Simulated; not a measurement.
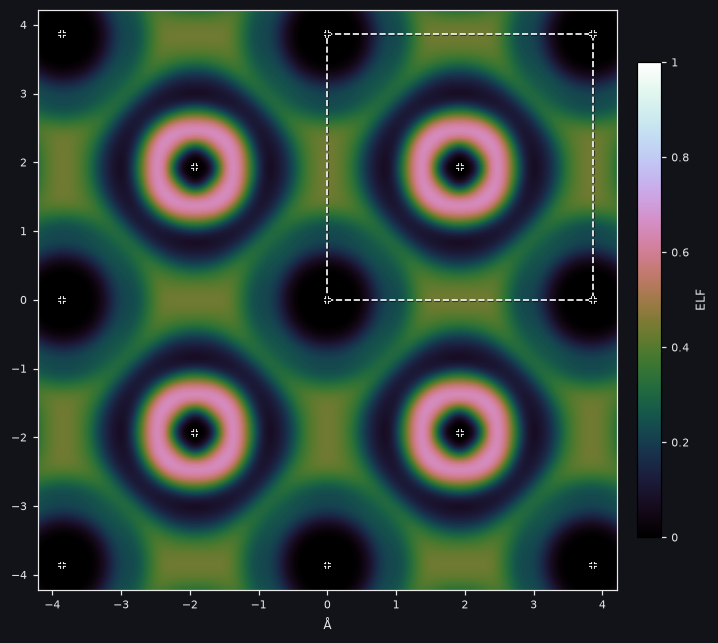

The electron localisation function on a plane through atoms (crosses mark nuclei in the plane).

All numbers below come from an electronic-structure code, Kohn-Sham DFT of a periodic cell, PBE, built-in PAW.

Candidates:
A. TiZn3, a = 3.86 Å, b = 3.86 Å, c = 3.86 Å, α = 90.00°, β = 90.00°, γ = 90.00°. Space group Pm-3m; a cell that goes back to a database of computed crystals (as listed there, or changed since), not necessarily the ambient phase; computed pressure about 5 GPa in this cell.
B. TiSi, a = 3.80 Å, b = 3.61 Å, c = 4.28 Å, α = 90.00°, β = 90.00°, γ = 90.00°. Space group Amm2; a cell that goes back to a database of computed crystals (as listed there, or changed since), not necessarily the ambient phase.

Which candidate gave the map?

Candidate A: TiZn3 on the (100) plane of the conventional cell, which holds Zn and Ti. Ti–Zn (2.73 Å): the ELF is about 0.25 at the midpoint (no shared electron pair shows on this line).

Wall times: PBE single point (2 atoms), 3 s; PBE cell relaxation (4 atoms), 3.4 s. They ran on 2 threads of Arm Neoverse V2. Each time covers all that its run computed. The hosts were shared with other jobs. The program was a development build.
